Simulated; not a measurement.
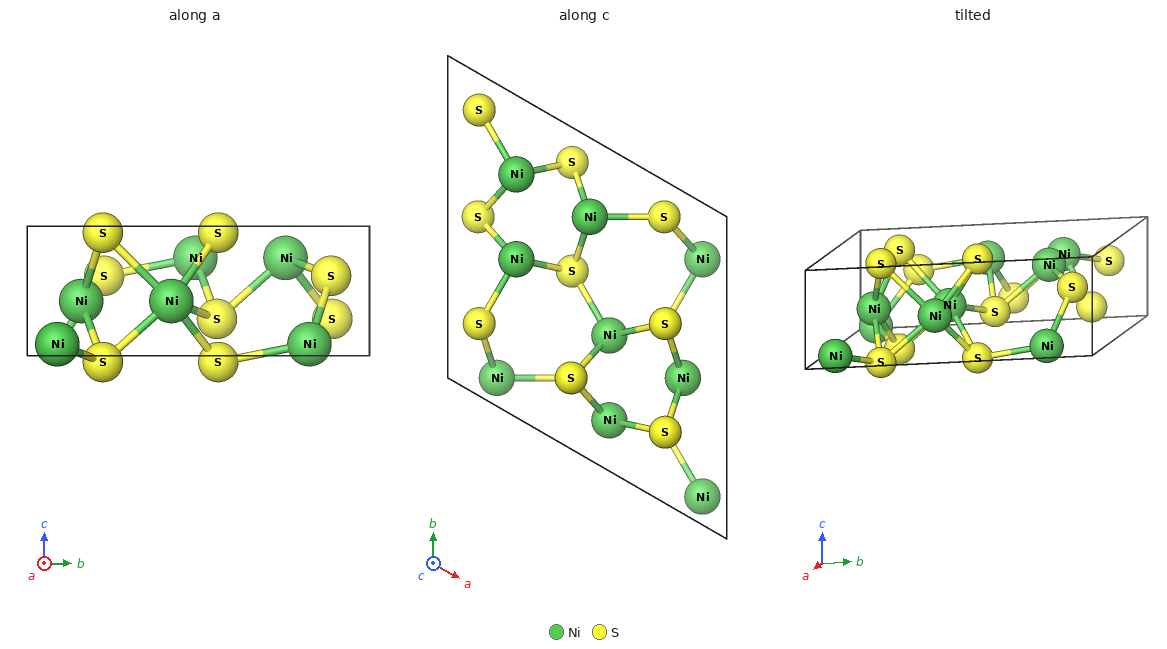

A ball-and-stick rendering, viewed along the a axis, along the c axis and slightly off an axis. Thin lines show the conventional unit cell, with boundary atoms drawn in all their periodic places.

The lattice constants are a = 9.619 Å, b = 9.619 Å, c = 3.150 Å, α = 90.00°, β = 90.00°, γ = 120.00°.

> Which compound is drawn?

NiS. The cell holds 9 Ni, 9 S, counting shared atoms by their share.

> Which space group does it belong to?

R3m (No. 160), with Ni on 9b and S on 9b.

> Is the bonded network molecular, chain-like, layered or three-dimensional?

The bonds build a three-dimensional framework.

The cell started as a structure as deposited in the Crystallography Open Database. Earlier steps of the study may have refined or changed the cell and positions. It was set up as input for a calculation with the program.

Cost: the run behind this (6 atoms in its input) lasted 18 s of wall time on 2 threads of Arm Neoverse V2, with a peak memory of 0.59 GiB. The host was shared, so the time is rough. The program was a development build.
